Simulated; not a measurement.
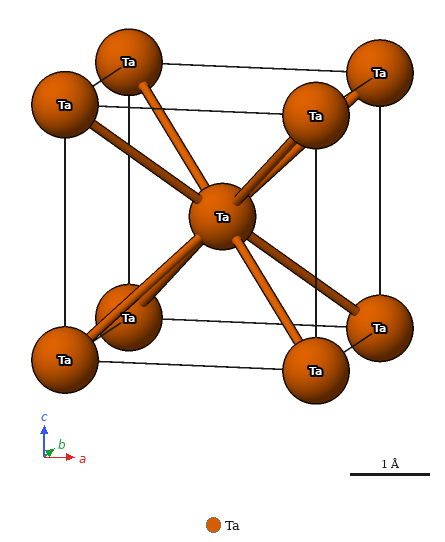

Fig. 1: The input geometry (ball-and-stick view of the cell 2 times as large as that of the calculation, set on its symmetry axes, seen slightly off an axis). An atom can appear more than once, as a periodic image. Near neighbours in the periodic cell (some may lie outside the picture): Ta has 8 Ta at 2.86 Å.

# Ta: geometry relaxation

- system: Ta (Im-3m, 1 atom in the cell)
- method: DFT PBE+D3(BJ), scalar-relativistic, plane waves, PAW, no spin polarisation

The structure derives from an entry of the Crystallography Open Database.

## Input file
```yaml
crystal:
  lattice:
    - [-1.65128, 1.65128, 1.65128]
    - [1.65128, -1.65128, 1.65128]
    - [1.65128, 1.65128, -1.65128]
  atoms:
    - { symbol: Ta, position: [0.0, 0.0, 0.0] }
basis:
  ecutwfc: 420
kpoints:
  mp_grid: { grid: [18, 18, 18] }
hamiltonian:
  xc: pbe
  dispersion: d3bj
scf:
  occupations: { method: gaussian, width: 0.1 }
output:
  forces: true
  stress: true
  eigenvalues: true
  write_density: true
  write_potential: true
  elf: true
  volumetric_format: npy
relax:
  adjacent_minimum: "off"
  f_tol: 0.005
  max_steps: 80
  cell: { stress_tol: 0.05 }
```

Machine: 8 threads of Intel Xeon (Granite Rapids), 32 GiB of memory available, shared host.

Launched with:
```bash
dft run input.yaml --threads 8 --pin off --max-ram 20480MiB --backend cpu --events-out ev --progress --plain --runs-dir out
```

## Output
```
Engine: dft, x86_64-unknown-linux-gnu
Pseudopotentials: kind: paw
Pseudopotential: Ta, paw, valence charge 13, recommended cutoff 420 eV (normal), Ta.paw
Functional definition: PBE
  parameter kappa = 0.804
  parameter beta = 0.06672455060314922
  exchange = pbe_x(kappa = kappa, mu = beta*pi^2/3)
  correlation = pbe_c(beta = beta)
Crystal: 1 atoms, lattice volume = 18.010 Å³
Basis set: ecut = 420 eV, 369 PW (Γ), exchange–correlation on 40×40×40 points (8 copies of the dense FFT grid, shifted against one another)
Bands: 11, of which v1, the nominal top of the filled ones, is band 7 counted from 1 (6 counted from 0)
Symmetry: 48 space group operations
Space group: Im-3m (ITA 229), of the structure as read, at distance tolerance 2.6e-5 Å
k-points: 195 of 5832
Non-local potential: Ta, projectors of the file, l = 0: 3, l = 1: 2, l = 2: 2, l = 3: 1
PAW form: soft (Blöchl's): semilocal exchange-correlation on the pseudo side does not see the compensation charge
PAW one-centre angular grid: Ta, 590 points (default); XC on 64 Gauss nodes
Initial density: superposition of atomic densities (neutral atoms: chi_scale 0, normalization atom), corrected by the library's trained network
Initial wavefunctions: pseudopotential atomic-orbital guess
Functional: x = pbe(κ = 0.804, μ = 0.2195149727645171), c = pbe(β = 0.06672455060314922)
SCF iter   1: F=—  HF=-9932.914774 eV  |F-HF|=—  |Δ(HF+E_count)|=         —  Δρ=2.10e-3  dr2=2.08e-4  ethr=1.77e-3  ⟨swp⟩=5.1  Hψ=12028  notcnv=0
preconditioner: auto → none  [metal: Δε(μ)=0.020 eV  Ē_g=8.312 eV  σ=0.100 eV  W_gap=0.11  n_scr=0 (ndim 8)  ℏωp=19.6 eV  f_vac=0.000  D(μ)=1.21/eV (n_scr^D=12)]
SCF iter   2: F=—  HF=-9932.914646 eV  |F-HF|=—  |Δ(HF+E_count)|=   1.28e-4  Δρ=9.87e-4  dr2=4.66e-5  ethr=1.60e-6  ⟨swp⟩=2.2  Hψ=4733  notcnv=0
SCF iter   3: F=—  HF=-9932.914718 eV  |F-HF|=—  |Δ(HF+E_count)|=   7.18e-5  Δρ=1.52e-4  dr2=9.64e-7  ethr=3.58e-7  ⟨swp⟩=2.0  Hψ=2553  notcnv=0
iter 4 did not close the SCF: its close was put off for the readings that it lacked (scf_convergence_deferred on its scf_iter line)
SCF iter   4: F=-9932.914719 eV  HF=-9932.914719 eV  |F-HF|=2.11e-8  |Δ(HF+E_count)|=   8.45e-7  Δρ=3.21e-5  dr2=5.27e-8  ethr=7.41e-9  ⟨swp⟩=2.0  Hψ=3252  notcnv=0
iter 5 did not close the SCF: its close was put off for the readings that it lacked (scf_convergence_deferred on its scf_iter line)
SCF iter   5: F=-9932.914719 eV  HF=-9932.914719 eV  |F-HF|=1.40e-9  |Δ(HF+E_count)|=   1.66e-8  Δρ=8.18e-6  dr2=3.14e-9  ethr=4.05e-10  ⟨swp⟩=1.4  Hψ=2248  notcnv=0
SCF iter   6: F=-9932.914719 eV  HF=-9932.914719 eV  |F-HF|=2.36e-11  |Δ(HF+E_count)|=   1.08e-9  Δρ=4.70e-7  dr2=1.56e-11  ethr=2.42e-11  ⟨swp⟩=5.9  Hψ=10611  notcnv=0
SCF 1 converged in 6 iterations: F = -9932.914719 eV  dr2 = 1.56e-11
  greatest PAW one-centre occupation: 0.999 electrons in one spin orbital (limit 2), on the Ta atom at site 0 (counted from 0), in its partial waves of l = 0
relax step   1: F+E_penalty+E_count = -9932.91471871 eV  Δ(F+E_penalty+E_count) = +0.000e0 eV  max|allowed force component| = 0.000e0 eV/Å  Δτ_max = 0.0000 Å  P = -3.183 GPa  Ω = 18.010 Å³  (6 SCF iters, dr2 threshold 1.00e-7 eV, accepted)
Crystal: 1 atoms, lattice volume = 16.902 Å³
Basis set: ecut = 420 eV, 321 PW (Γ), exchange–correlation on 40×40×40 points (8 copies of the dense FFT grid, shifted against one another)
Initial density: handed on by an earlier stage of this run
Initial wavefunctions: those handed on with the density
iter 1 solved again at ethr=2.81e-6 eV; its pass at ethr=3.10e-3 eV (dr2=3.65e-4 eV) is discarded
SCF iter   1: F=—  HF=-9932.891437 eV  |F-HF|=—  |Δ(HF+E_count)|=         —  Δρ=1.83e-3  dr2=3.86e-4  ethr=2.81e-6  ⟨swp⟩=2.5  Hψ=16193  notcnv=0
preconditioner: auto → none  [metal: Δε(μ)=0.001 eV  Ē_g=8.857 eV  σ=0.100 eV  W_gap=0.01  n_scr=0 (ndim 8)  ℏωp=20.2 eV  f_vac=0.000  D(μ)=1.09/eV (n_scr^D=12)]
SCF iter   2: F=—  HF=-9932.891541 eV  |F-HF|=—  |Δ(HF+E_count)|=   1.04e-4  Δρ=6.87e-4  dr2=2.66e-5  ethr=2.81e-6  ⟨swp⟩=2.4  Hψ=2916  notcnv=0
SCF iter   3: F=—  HF=-9932.891619 eV  |F-HF|=—  |Δ(HF+E_count)|=   7.82e-5  Δρ=1.45e-4  dr2=7.70e-7  ethr=2.05e-7  ⟨swp⟩=2.0  Hψ=2605  notcnv=0
SCF iter   4: F=-9932.891624 eV  HF=-9932.891624 eV  |F-HF|=1.62e-9  |Δ(HF+E_count)|=   4.63e-6  Δρ=6.42e-6  dr2=4.87e-9  ethr=7.69e-10  ⟨swp⟩=9.8  Hψ=14663  notcnv=0
SCF 2 converged in 4 iterations: F = -9932.891624 eV  dr2 = 4.87e-9
  greatest PAW one-centre occupation: 1.000 electrons in one spin orbital (limit 2), on the Ta atom at site 0 (counted from 0), in its partial waves of l = 0
relax step   2: F+E_penalty+E_count = -9932.89162389 eV  Δ(F+E_penalty+E_count) = +2.309e-2 eV  max|allowed force component| = 0.000e0 eV/Å  Δτ_max = 0.0000 Å  P = +10.716 GPa  Ω = 16.902 Å³  energy of the carried Pulay correction = +4.051e-4 eV  (4 SCF iters, dr2 threshold 1.00e-7 eV, rejected (line search))
Crystal: 1 atoms, lattice volume = 17.744 Å³
iter 1 solved again at ethr=2.54e-6 eV; its pass at ethr=3.10e-3 eV (dr2=3.30e-4 eV) is discarded
SCF iter   1: F=—  HF=-9932.917568 eV  |F-HF|=—  |Δ(HF+E_count)|=         —  Δρ=1.40e-3  dr2=2.48e-4  ethr=2.54e-6  ⟨swp⟩=2.2  Hψ=15878  notcnv=0
preconditioner: auto → none  [metal: Δε(μ)=0.002 eV  Ē_g=8.446 eV  σ=0.100 eV  W_gap=0.01  n_scr=0 (ndim 8)  ℏωp=19.7 eV  f_vac=0.000  D(μ)=1.20/eV (n_scr^D=12)]
SCF iter   2: F=—  HF=-9932.917627 eV  |F-HF|=—  |Δ(HF+E_count)|=   5.91e-5  Δρ=5.18e-4  dr2=1.53e-5  ethr=1.91e-6  ⟨swp⟩=2.5  Hψ=2981  notcnv=0
SCF iter   3: F=—  HF=-9932.917674 eV  |F-HF|=—  |Δ(HF+E_count)|=   4.72e-5  Δρ=1.19e-4  dr2=5.72e-7  ethr=1.17e-7  ⟨swp⟩=2.0  Hψ=2607  notcnv=0
SCF iter   4: F=—  HF=-9932.917679 eV  |F-HF|=—  |Δ(HF+E_count)|=   4.78e-6  Δρ=5.90e-6  dr2=4.80e-9  ethr=4.40e-9  ⟨swp⟩=2.4  Hψ=3097  notcnv=0
SCF iter   5: F=—  HF=-9932.917679 eV  |F-HF|=—  |Δ(HF+E_count)|=   1.42e-9  Δρ=6.40e-7  dr2=3.46e-11  ethr=3.69e-11  ⟨swp⟩=2.5  Hψ=3249  notcnv=0
SCF iter   6: F=-9932.917679 eV  HF=-9932.917679 eV  |F-HF|=1.82e-12  |Δ(HF+E_count)|=    0.00e0  Δρ=3.10e-8  dr2=5.47e-14  ethr=1.00e-12  ⟨swp⟩=5.4  Hψ=7504  notcnv=0
SCF 3 converged in 6 iterations: F = -9932.917679 eV  dr2 = 5.47e-14
relax step   3: F+E_penalty+E_count = -9932.91767872 eV  Δ(F+E_penalty+E_count) = -2.960e-3 eV  max|allowed force component| = 0.000e0 eV/Å  Δτ_max = 0.0000 Å  P = -0.226 GPa  Ω = 17.744 Å³  energy of the carried Pulay correction = +9.511e-5 eV  (6 SCF iters, accepted)
Crystal: 1 atoms, lattice volume = 17.724 Å³
iter 1 solved again at ethr=2.61e-9 eV; its pass at ethr=3.10e-3 eV (dr2=3.39e-7 eV) is discarded
SCF iter   1: F=—  HF=-9932.917697 eV  |F-HF|=—  |Δ(HF+E_count)|=         —  Δρ=3.40e-5  dr2=1.48e-7  ethr=2.61e-9  ⟨swp⟩=2.5  Hψ=14700  notcnv=0
preconditioner: auto → none  [metal: Δε(μ)=0.008 eV  Ē_g=8.450 eV  σ=0.100 eV  W_gap=0.05  n_scr=0 (ndim 8)  ℏωp=19.7 eV  f_vac=0.000  D(μ)=1.20/eV (n_scr^D=12)]
SCF iter   2: F=-9932.917700 eV  HF=-9932.917700 eV  |F-HF|=2.22e-8  |Δ(HF+E_count)|=   3.27e-6  Δρ=1.28e-5  dr2=1.05e-8  ethr=7.69e-10  ⟨swp⟩=5.8  Hψ=11147  notcnv=0
SCF 4 converged in 2 iterations: F = -9932.917700 eV  dr2 = 1.05e-8
relax step   4: F+E_penalty+E_count = -9932.91769982 eV  Δ(F+E_penalty+E_count) = -2.111e-5 eV  max|allowed force component| = 0.000e0 eV/Å  Δτ_max = 0.0000 Å  P = +0.005 GPa  Ω = 17.724 Å³  energy of the carried Pulay correction = +1.023e-4 eV  (2 SCF iters, dr2 threshold 1.00e-7 eV, accepted)
Initial wavefunctions: pseudopotential atomic-orbital guess (no wavefunctions were taken with the density)
iter 1 solved again at ethr=4.57e-8 eV; its pass at ethr=3.10e-3 eV (dr2=5.94e-6 eV) is discarded
SCF iter   1: F=—  HF=-9932.917595 eV  |F-HF|=—  |Δ(HF+E_count)|=         —  Δρ=2.36e-5  dr2=1.78e-8  ethr=4.57e-8  ⟨swp⟩=3.1  Hψ=18007  notcnv=0
SCF iter   2: F=—  HF=-9932.917599 eV  |F-HF|=—  |Δ(HF+E_count)|=   3.82e-6  Δρ=1.15e-5  dr2=2.89e-9  ethr=1.37e-10  ⟨swp⟩=2.6  Hψ=3285  notcnv=0
SCF iter   3: F=—  HF=-9932.917599 eV  |F-HF|=—  |Δ(HF+E_count)|=   1.09e-8  Δρ=1.15e-6  dr2=8.00e-11  ethr=2.22e-11  ⟨swp⟩=3.0  Hψ=3421  notcnv=0
SCF iter   4: F=-9932.917599 eV  HF=-9932.917599 eV  |F-HF|=5.46e-12  |Δ(HF+E_count)|=  1.02e-10  Δρ=2.03e-7  dr2=1.85e-12  ethr=1.00e-12  ⟨swp⟩=6.5  Hψ=9802  notcnv=0
SCF 5 converged in 4 iterations: F = -9932.917599 eV  dr2 = 1.85e-12
relax step   5: F+E_penalty+E_count = -9932.91759907 eV  Δ(F+E_penalty+E_count) = +1.008e-4 eV  max|allowed force component| = 0.000e0 eV/Å  Δτ_max = 0.0000 Å  P = -0.002 GPa  Ω = 17.724 Å³  stress off target by 2.03e-3 GPa  SCF on the basis re-selected at this cell (its energy is not comparable with the rows above)  (4 SCF iters)
```

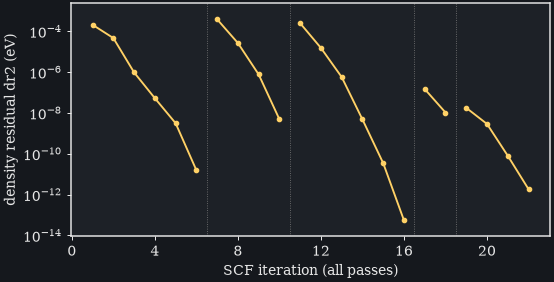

Fig. 2: Convergence of the self-consistent field: density residual dr2 against the SCF iteration. The dotted lines part the SCF passes of the relaxation: geometry steps, rejected trials and re-solves on a re-selected basis. The 5 passes take 2 to 6 iterations each, 22 in all.

```
basis re-selected at this cell: Δ(F+E_penalty+E_count) = +1.008e-4 eV, ΔP = -0.007 GPa vs the last step (what re-selecting the basis moved, of the pressure what is left beyond the Pulay correction that the steps carried, after the strain that the cell walked since its last selection, with what the two solves' SCF thresholds leave and, on support functions, any second-order correction that the steps lacked; it is no measure of the basis error at this ecutwfc). This SCF's stress stands 2.03e-3 GPa from its target on what of the cell is left free (relax.cell.stress_tol is 5.00e-2 GPa) and its largest allowed force component is 0.00e0 eV/Å (relax.f_tol is 5.00e-3 eV/Å): within both
SCF converged after 4 iterations
Free energy (F): -9932.917599 eV
Harris-Foulkes:  -9932.917599 eV  (|F-HF|=5.46e-12)
Internal energy: -9932.911604 eV  (E = F + TS)
E sigma→0 (E₀):  -9932.914602 eV
Entropy (-TS):   -0.005995 eV (-5.995 meV/atom)
Fermi energy:    18.997549 eV
--- Per-component energies (eV) ---
  E_band       = -98.652843
  E_kinetic    = 366.819307
  E_local      = -538.263627  (includes V_loc(G=0)·N_el)
  E_nonlocal   = 15.105571
  E_hartree    = 187.672416
  E_xc         = -218.762155
  E_vxc        = -204.453950  (∫ρ·V_xc dr)
  E_paw        = -8396.808792  (= ΣΔE_a)
  E_vpaw       = -113.205120  (= ΣTr[D̂ρ^β])
  E_aug_tail   = 0.000148  (compensation charges beyond the density's cutoff)
  E_ewald      = -1348.000638
  E_disp       = -0.673833  (pairwise vdW)
  E_smearing   = -0.005995  (= −TS)
  E_closure    = 0.000000  (closes the sum)
  Σ components = -9932.917599   (vs F -9932.917599, Δ=0.00e0)
--- Forces (eV/Å), atoms counted from 1 ---
  atom   1  Ta    -0.00000000    -0.00000000     0.00000000
  max |Σ_I F_I| component: 9.45e-32 eV/Å
--- Stress (GPa, compression-positive) ---
       -0.002034       0.000000      -0.000000
        0.000000      -0.002034      -0.000000
        0.000000      -0.000000      -0.002034
  P = ⅓ Tr σ = -0.0020 GPa (-0.020 kbar)
--- Band table (eV; the first three rows and the last of 195) ---
  k-point 0: bands = ["-48.0436", "-13.9715", "-13.9715", "-13.9715", "11.0247", "19.7206", "19.7206", "19.7206", "23.0521", "23.0521", "33.6699"]
  k-point 1: bands = ["-48.0399", "-14.0123", "-13.9840", "-13.9718", "11.1652", "19.6278", "19.6947", "19.8590", "22.8971", "23.0519", "33.7987"]
  k-point 2: bands = ["-48.0291", "-14.1284", "-14.0199", "-13.9724", "11.5719", "19.3726", "19.5848", "20.2700", "22.5746", "23.0590", "34.1271"]
  k-point 194: bands = ["-47.8266", "-14.8342", "-14.8342", "-14.8342", "15.0828", "15.0828", "25.9608", "25.9608", "25.9608", "27.7395", "27.7395"]
--- Relaxed structure (4 steps of the walk, 3 accepted, 1 SCFs on fresh bases) ---
  F+E_penalty+E_count = -9932.91759907 eV   max|allowed force component| = 0.000e0 eV/Å   (the final SCF, on the basis selected at the relaxed cell)
  cell:  # Å, volume = 17.7237 Å³
    - [-1.6424733472160469, 1.6424733472160469, 1.6424733472160469]
    - [1.6424733472160469, -1.6424733472160469, 1.6424733472160469]
    - [1.6424733472160469, 1.6424733472160469, -1.6424733472160469]
  atoms:
    - { symbol: Ta, position: [0.0, 0.0, 0.0] }
```

## Trajectory as extended XYZ (Å, eV, eV/Å), 5 frames, from step=1 to step=5
```
1
Lattice="-1.6513 1.6513 1.6513 1.6513 -1.6513 1.6513 1.6513 1.6513 -1.6513" Properties=species:S:1:pos:R:3:forces:R:3 step=1 energy=-9932.91472 pressure_GPa=-3.18
Ta    0.0000    0.0000    0.0000    0.0000   0.0000   0.0000
1
Lattice="-1.6167 1.6167 1.6167 1.6167 -1.6167 1.6167 1.6167 1.6167 -1.6167" Properties=species:S:1:pos:R:3:forces:R:3 step=2 energy=-9932.89162 pressure_GPa=10.72 accepted=F
Ta    0.0000    0.0000    0.0000    0.0000   0.0000   0.0000
1
Lattice="-1.6431 1.6431 1.6431 1.6431 -1.6431 1.6431 1.6431 1.6431 -1.6431" Properties=species:S:1:pos:R:3:forces:R:3 step=3 energy=-9932.91768 pressure_GPa=-0.23
Ta    0.0000    0.0000    0.0000    0.0000   0.0000   0.0000
1
Lattice="-1.6425 1.6425 1.6425 1.6425 -1.6425 1.6425 1.6425 1.6425 -1.6425" Properties=species:S:1:pos:R:3:forces:R:3 step=4 energy=-9932.91770 pressure_GPa=0.01
Ta    0.0000    0.0000    0.0000    0.0000   0.0000   0.0000
1
Lattice="-1.6425 1.6425 1.6425 1.6425 -1.6425 1.6425 1.6425 1.6425 -1.6425" Properties=species:S:1:pos:R:3:forces:R:3 step=5 energy=-9932.91760 pressure_GPa=-0.00
Ta    0.0000    0.0000    0.0000    0.0000   0.0000   0.0000
```

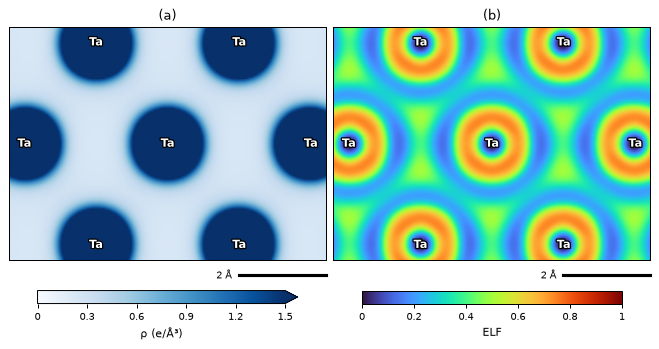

Fig. 3: (a) valence electron density; (b) electron localisation function on the (110) plane of the conventional cell. The section cuts through Ta sites. Ta–Ta (2.84 Å): ρ at the midpoint is about 0.31 e/Å³; the ELF is about 0.30 at the midpoint; no shared electron pair. Away from the nuclei the density in this plane falls to 0.23 e/Å³ at its lowest. The strong features right at Ta lie inside the PAW spheres (semicore, d or f shells) and say nothing about bonding. The plotted fields are those of the smooth pseudo-waves, so they aren't physical inside the PAW spheres.

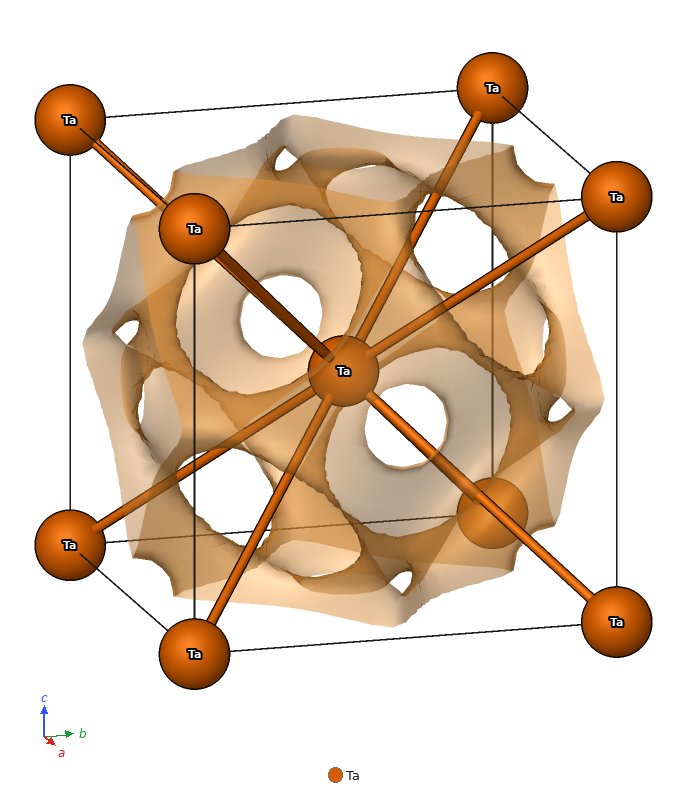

Fig. 4: Isosurface of the ELF at 0.45 (orange), seen slightly off an axis. Core shells and regions of very low density are left out. Sticks mark near contacts. The outline is the cell set on symmetry axes. Profiles from the grid: Ta–Ta (2.84 Å): the ELF is about 0.30 at the midpoint (no localised pair between them).

## Summary

| quantity | value |
| --- | --- |
| outcome | converged |
| space group (tolerance 0.01 Å) | Im-3m (229) |
| electrons treated | 13 |
| free energy | −9932.9176 eV |
| Fermi energy | 18.998 eV |
| gap on the k-point mesh | none (metallic) |
| pressure | 0.00 GPa |
| final volume | 17.72 Å³ |
| largest force (length of the vector) at the end | under 0.001 eV/Å |
| final cell | a = 2.845 Å, b = 2.845 Å, c = 2.845 Å, α = 109.47°, β = 109.47°, γ = 109.47° |
| wall time | 1.2 s (CPU time 6.4 s) |
| peak memory | 0.38 GiB |

## Notes

Spin–orbit coupling is left out, which matters for Ta.
